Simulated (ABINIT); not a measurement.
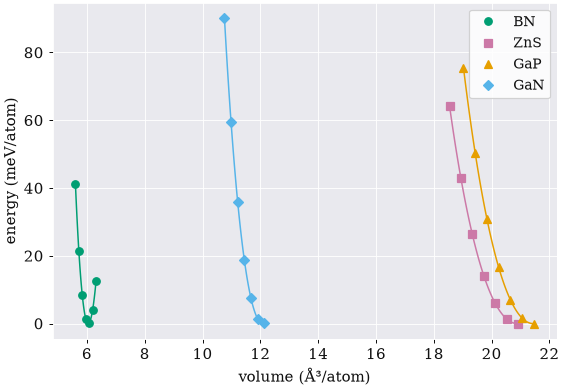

The figure shows the energy against volume, with one curve for each compound, for BN, GaN, GaP and ZnS (all in space group F-43m (No. 216)).

Method: plane-wave DFT, no spin polarisation; energies at scaled volumes of the given cell, shape and fractions fixed, counted from the fit's minimum, third-order Birch-Murnaghan fit (ABINIT 10.8.3). Level: RPBE.

```tsv
setting	value
occupations	Fermi–Dirac
smearing width	0.05 eV
potentials	JTH PAW PBE v2.0
```

Settings that differ: BN: wave cutoff 680 eV, k mesh 13×13×13; ZnS: wave cutoff 544 eV, k mesh 9×9×9; GaP: wave cutoff 544 eV, k mesh 8×8×8; GaN: wave cutoff 680 eV, k mesh 10×10×10.

Tabulate the plotted points.

BN:
| volume (Å³/atom) | energy (meV/atom) |
| --- | --- |
| 5.6017 | 41.26 |
| 5.7209 | 21.36 |
| 5.8401 | 8.29 |
| 5.9593 | 1.42 |
| 6.0785 | 0.20 |
| 6.1977 | 4.08 |
| 6.3168 | 12.62 |

ZnS:
| volume (Å³/atom) | energy (meV/atom) |
| --- | --- |
| 18.54 | 64.23 |
| 18.94 | 42.83 |
| 19.33 | 26.32 |
| 19.73 | 14.17 |
| 20.12 | 6.03 |
| 20.52 | 1.41 |
| 20.91 | 0.00 |

GaP:
| volume (Å³/atom) | energy (meV/atom) |
| --- | --- |
| 19.03 | 75.42 |
| 19.43 | 50.33 |
| 19.84 | 30.94 |
| 20.24 | 16.69 |
| 20.65 | 7.09 |
| 21.05 | 1.66 |
| 21.45 | 0.00 |

GaN:
| volume (Å³/atom) | energy (meV/atom) |
| --- | --- |
| 10.76 | 90.16 |
| 10.99 | 59.40 |
| 11.21 | 35.90 |
| 11.44 | 18.80 |
| 11.67 | 7.58 |
| 11.90 | 1.48 |
| 12.13 | 0.07 |

Keep in mind: the fit and the printed pressures may not fully agree, or the minimum may lie near the end of the range (ZnS, GaP, GaN); pressures at fixed basis lie under the slope of the energies; the cutoff is too low for a sound stress, which is left out (BN, ZnS, GaN).

Run times: 4 timed runs behind this (RPBE equation of state; inputs of 2 atoms) took 36 s to 3.4 min of wall time each, on one thread of various AMD EPYC, Arm Neoverse and Intel Xeon processors. Launch command: `abinit run.abi > log 2>&1`. The hosts were shared, so the times are rough.
